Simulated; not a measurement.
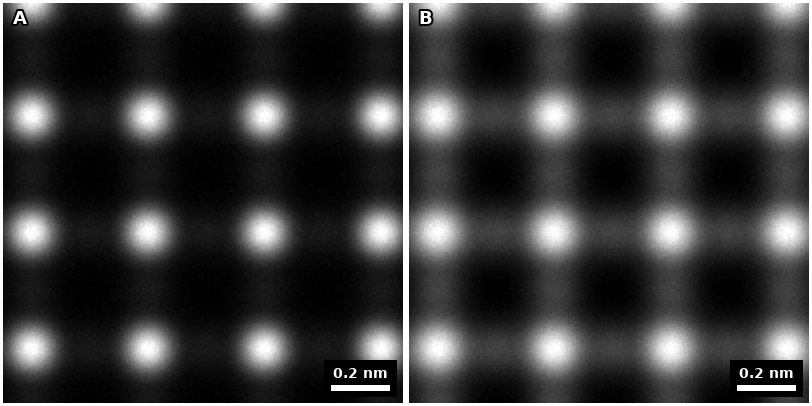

Two simulated images of the same area of ZrZnF₆ (Fm-3m, No. 225) along [001], with a probe of 1.30 Å. One is incoherent Z contrast (Z^1.8 per atom), the other the projected potential of neutral atoms blurred by the probe (iDPC-like, thin sample). Brightness is counted from the darkest point of the image. Shot noise was added. Model: the end point of a relaxation with DFT PBE, scalar-relativistic, plane waves, PAW.

**Which panel is which, and how can one tell?**

A is the Z-contrast image and B the potential image. The columns of 2 F per repeat reach about 9 % of the brightest peak (1 Zr + 1 Zn + 2 F) in A but about 26 % in B, mainly since the potential grows much more slowly with atomic number.

The PBE cell relaxation behind this (8 atoms in its input) took 12 s (wall time) on 4 threads of Arm Neoverse V1, with a peak memory of 0.52 GiB. The host was shared, so the time is rough. The program was a development build.
